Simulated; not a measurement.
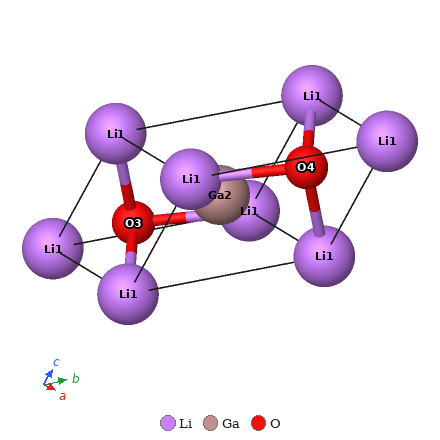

The system is LiGaO2 (R-3m, No. 166; 4 atoms in the cell); the picture shows the reference structure. 
- The cell is strained homogeneously, by one strain along x and y and another along z, with fractional coordinates fixed (x along [1 0 0], z along [0 0 1] of the conventional cell).
- First axis: strain along x and y. Second axis: strain along z.
- The scan uses a 5 × 5 grid. At 6 points there is no value.
- Points are written as (first, second).
- All energies are given in meV/atom relative to the unstrained cell.
- The reference cell is the one listed in the database, not relaxed at this level.
- The calculation used DFT LDA, scalar-relativistic, plane waves, PAW. Settings: cutoff 420 eV, k-mesh 9×9×9, gaussian smearing 0.05 eV, no spin polarisation.

Its coordinates:

```
CELL_PARAMETERS angstrom
1.45565 0.84042 4.82200
-1.45565 0.84042 4.82200
0.00000 -1.68084 4.82200
ATOMIC_POSITIONS crystal
Li 0.00000 0.00000 0.00000
Ga 0.50000 0.50000 0.50000
O 0.24170 0.24170 0.24170
O 0.75830 0.75830 0.75830
```

Range: strain along x and y from −8 to 8 %; strain along z from −8 to 8 %.

Question: What will the energy surface look like?

Answer: The lowest grid point is at (0 %, −4 %), −1.3 meV/atom from the unstrained cell. The highest grid point, (8 %, 8 %), lies 290 meV/atom above the lowest. The gap on the k-mesh is 4.2 eV at the lowest point and runs from 2.2 to 6.8 eV over the map.

```tsv
strain along z ↓, strain along x and y →	−8	−4	0	4	8
8	165	69	75	155	288
4	141	–	26	–	–
0	149	18	0	64	188
−4	193	–	−1	–	–
−8	276	87	25	58	158
```

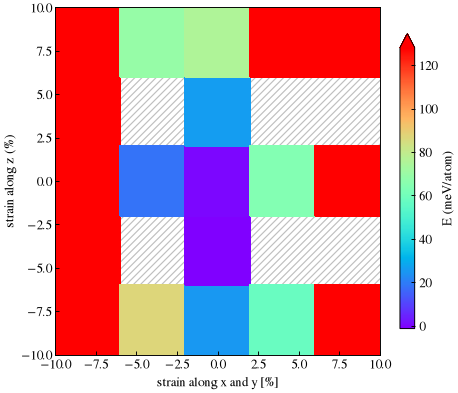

The picture shows one coloured cell a grid point, one colour for all values above the top of the scale, hatched blanks where no value was computed.
